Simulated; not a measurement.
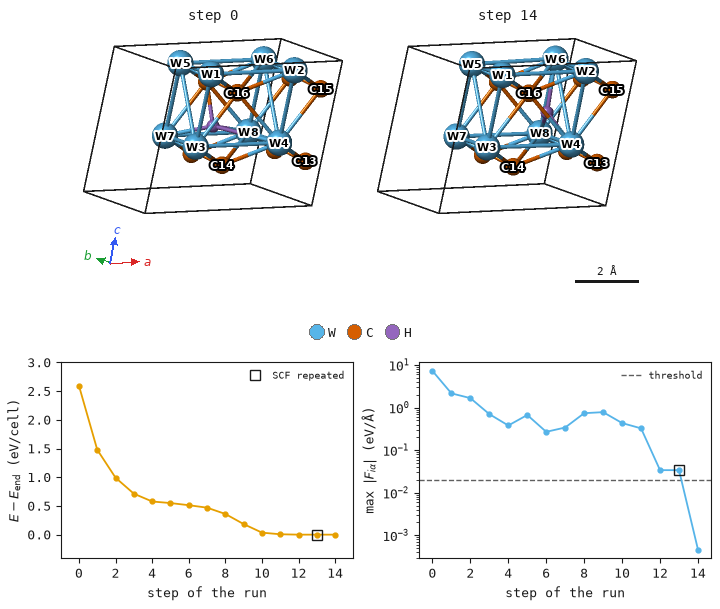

First and last geometry of a relaxation of a defect cell of composition HW8C8, with the history of the run. Style: ball-and-stick. Shown: the cell of the calculation (origin shifted), slightly off an axis.

Case: H interstitial, charge +0, atoms relaxed.

All numbers below come from DFT PBEsol, scalar-relativistic, plane waves, PAW. (plane-wave cutoff 420 eV; k-point mesh 4 × 5 × 5; occupations gaussian; smearing width 0.1 eV; mesh shifted by (0.5, 0, 0); no spin polarisation; atoms relaxed in a fixed cell; force threshold 0.02 eV/Å; at most 60 steps)

What do the curves and the structures tell?

Answer. It converged. Over 13 accepted moves (14 points after the start) the energy falls by 2.594 eV per cell of the calculation. Largest force component: 7.3 eV/Å at the start, 0.00046 eV/Å at the end. 1 step only repeated the SCF at the same geometry. The largest move is that of the H atom, 1.48 Å along [2 −1 1]. Largest moves by element: H 1.48 Å, W 0.13 Å, C 0.11 Å. The cell stays as it was. Among the contacts that change: H–W 1.562 → 3.047 Å, H–W 2.820 → 1.742 Å, H–W 2.785 → 1.742 Å, C–H 1.447 → 2.047 Å. New near contacts form: H–W (2.78 → 1.74 Å). Near contacts open: H–W (1.56 → 3.05 Å). The run took 9.8 min on 4 threads of Intel(R) Xeon(R) Processor @ 2.50GHz (Skylake/Cascade Lake), with other jobs on the host, peak memory 0.98 GiB.

```csv
step,"E − E(0), meV/atom","largest force component, eV/Å",note
0,0.00,7.2689,
1,-65.61,2.1580,
2,-94.24,1.6669,
3,-110.63,0.7018,
4,-118.61,0.3795,
5,-120.22,0.6694,
6,-122.41,0.2692,
7,-124.95,0.3402,
8,-131.40,0.7380,
9,-141.77,0.7811,
10,-150.54,0.4327,
11,-152.21,0.3248,
12,-152.59,0.0339,
13,-152.59,0.0339,"same geometry, SCF repeated"
14,-152.60,0.0005,
```

Limits of the set-up: the periodic images lie only 5.7 Å apart, so the values are limited by the cell's size.
